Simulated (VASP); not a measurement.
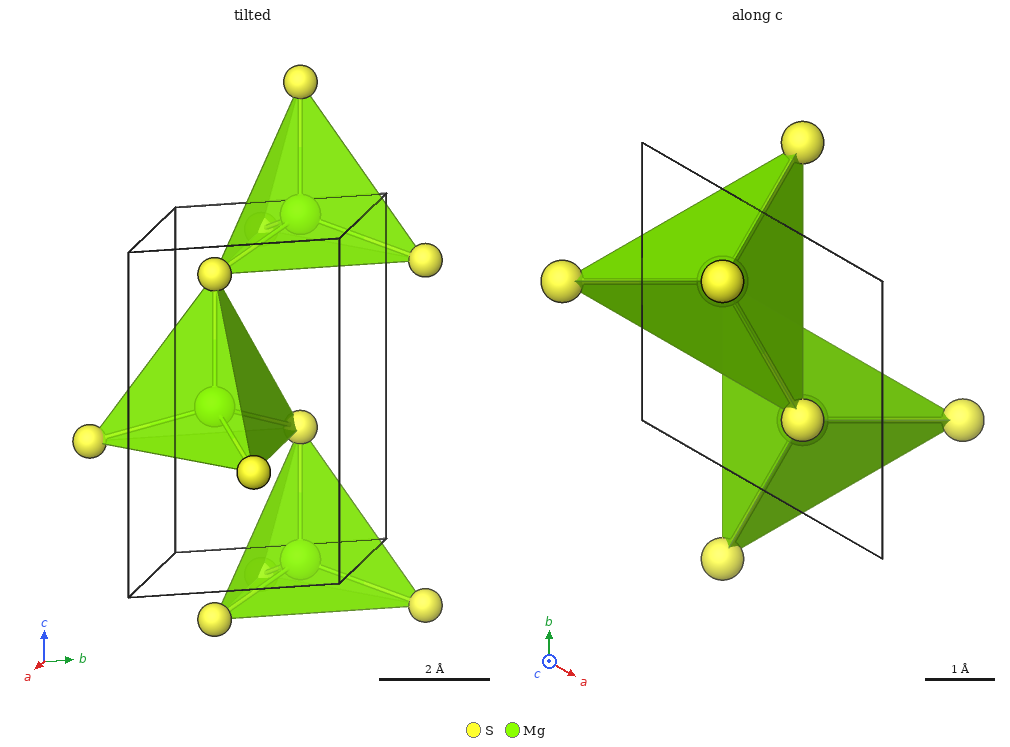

MgS, wurtzite, space group P6₃mc (No. 186), a = 4.035 Å, b = 4.035 Å, c = 6.432 Å, α = 90.00°, β = 90.00°, γ = 120.00°. An orthographic polyhedral view of the structure, slightly off an axis and along the c axis. The box is the conventional unit cell; atoms on or close to its faces, edges and corners are drawn wherever they repeat. A few atoms beyond the faces are included. The cell is a structure listed in the Materials Project. It needn't be the stable form of this composition.

One fixed geometry was run with a growing share of exact exchange in a hybrid functional. Alike in all runs: VASP 6.6.1; functional HSE(alpha, omega); VASP's PAW PBE potentials, release 64 (S, Mg); cutoff 520 eV; k mesh 4 × 4 × 2 on the run's cell of 4 atoms; occupations fermi-dirac, width 0.05 eV; no spin polarisation; no spin-orbit coupling.

| share of exact exchange | gap (eV) | pressure (GPa) |
| --- | --- | --- |
| 0.05 | 3.64 | 0.7 |
| 0.10 | 3.86 | 0.5 |
| 0.15 | 4.07 | 0.3 |
| 0.20 | ? | ? |
| 0.25 | 4.51 | -0.1 |
| 0.30 | 4.73 | -0.3 |
| 0.40 | 5.18 | -0.7 |
| 0.50 | 5.63 | -1.2 |

Fit a straight line to the gaps given and fill in the missing row.

The line is gap = 3.41 eV + 4.42 eV × share, which gives 4.30 eV at 0.20. The run gave 4.29 eV and a pressure of 0.1 GPa.

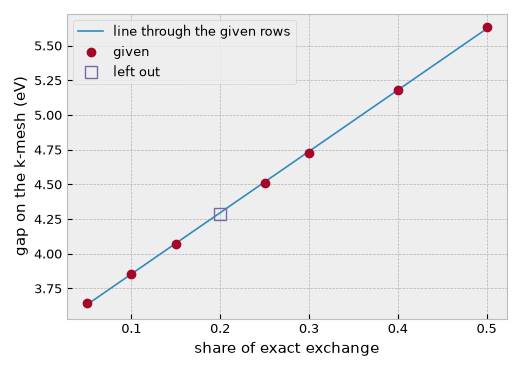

Gap against the share of exact exchange. Gaps are the least found among the computed k-points, which can miss the band edges.

Caveat: the k mesh is coarse (spacing up to 0.49 Å⁻¹), so the values aren't converged, least of all with exact exchange; the PAW data sets were made with another functional, which shifts forces and pressure a little.

Run times: 8 timed runs behind this (HSE(alpha single point; inputs of 4 atoms) took 79 to 94 s of wall time each (median 84 s), on one MPI rank of Intel Xeon Platinum 8488C (Sapphire Rapids). Launch command: `mpirun -np 1 vasp_std > vasp.out`. The hosts were shared with other jobs, which can slow a run.
